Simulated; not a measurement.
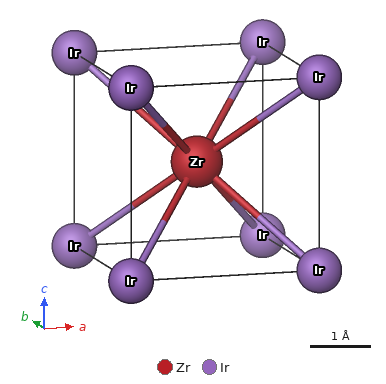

Crystal structure, ball-and-stick style, seen slightly off an axis. Thin lines show the conventional unit cell, with boundary atoms drawn in all their periodic places. Cell: a = 3.30 Å, b = 3.30 Å, c = 3.30 Å, α = 90.00°, β = 90.00°, γ = 90.00°.

It goes back to a structure as deposited in the Crystallography Open Database. Earlier steps of the study may have refined or changed the cell and positions. The program was used for an electronic-structure calculation on it.

Question: Summary of the structure:

Answer: The solid is ZrIr. Space group Pm-3m (No. 221), lattice primitive cubic. In terms of structure types, this is caesium chloride (CsCl, B2) type. Content of the cell: 1 Zr, 1 Ir (Z = 1). Zr is coordinated by eight Ir in a cubic arrangement at about 2.9 Å. The coordination shell of Ir holds eight Zr in a cubic arrangement at about 2.9 Å. Some metal-metal contacts may not be counted. The bonds build a three-dimensional framework.

Theory: DFT PBE, scalar-relativistic, plane waves, PAW. Numerical settings: a plane-wave cutoff of 420 eV, the zone sampled with 12×12×12 points, Gaussian smearing of 0.1 eV, no spin polarisation.

Question: Is the electronic structure metallic or gapped?

Answer: No gap: in this calculation bands cross the Fermi level.

Question: Give the Bader charge of each element.

Answer: Zr +1.59 e; Ir -1.59 e.

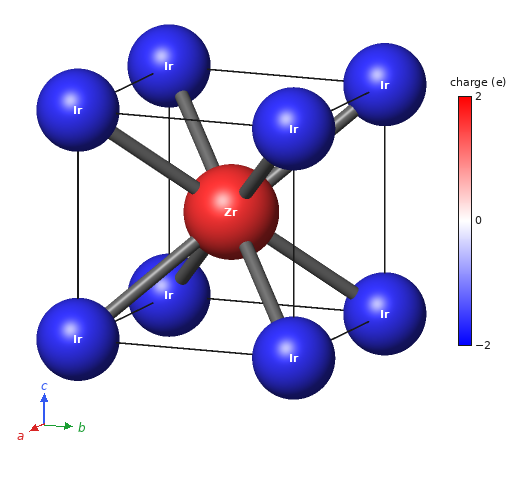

The atoms coloured by those charges. The run's cell of 2 atoms is drawn.

Question: Does the calculation find this structure at rest?

Answer: Yes. All forces vanish to within 0.01 eV/Å. The pressure is 0.0 GPa, close to zero.

Time and hardware: the PBE single point behind this (2 atoms in its input) took 16 s of wall time on one thread of Arm Neoverse V2. Command: `dft run input.yaml --threads 1 --pin off --max-ram 2560MiB --backend cpu --events-out ev --progress --plain --runs-dir out`. The host was shared, and the program was a development build.
